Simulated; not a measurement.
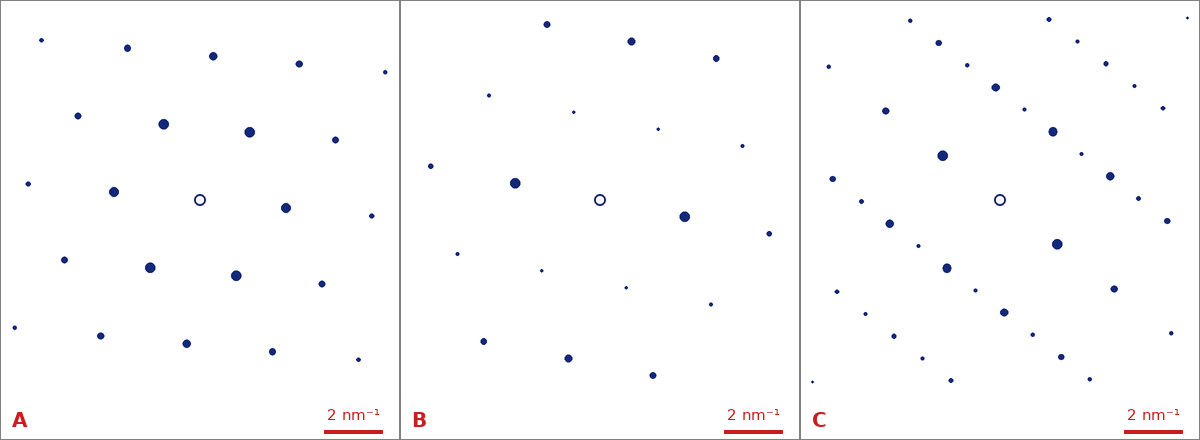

Kinematic zone-axis patterns, calculated for 300 keV electrons with B = 0.5 Å².

All three come from H, space group Cmcm (No. 63), a = 3.957 Å, b = 6.623 Å, c = 7.894 Å. Structure: the geometry relaxed with DFT r2SCAN, scalar-relativistic, plane waves, PAW.

```cif
data_structure
_symmetry_space_group_name_H-M 'Cmcm'
_symmetry_Int_Tables_number 63
_cell_length_a 3.9567
_cell_length_b 6.6231
_cell_length_c 7.8937
_cell_angle_alpha 90.000
_cell_angle_beta 90.000
_cell_angle_gamma 90.000
_cell_volume 206.86
loop_
_atom_site_label
_atom_site_type_symbol
_atom_site_symmetry_multiplicity
_atom_site_Wyckoff_symbol
_atom_site_fract_x
_atom_site_fract_y
_atom_site_fract_z
_atom_site_occupancy
H1 H 8 f 0.50000 0.95565 0.97134 1
```

### Assign the zone axes [001], [100], [101] to A, B and C.

A is [001]: centred rectangular net of 1 -1 0 at d = 3.40 Å and 1 1 0 at d = 3.40 Å, at 61.7°. B is [101]: centred rectangular net of 0 2 0 at d = 3.31 Å and 1 1 -1 (weak) at d = 3.12 Å, at 61.9°. C is [100]: rectangular net of 0 0 1 (itself extinct) at d = 7.89 Å and 0 2 0 at d = 3.31 Å, at 90.0°.

Time and hardware: the r2SCAN cell relaxation behind this (4 atoms in its input) took 15 s (wall time) on one thread (processor not recorded). The program was a development build.
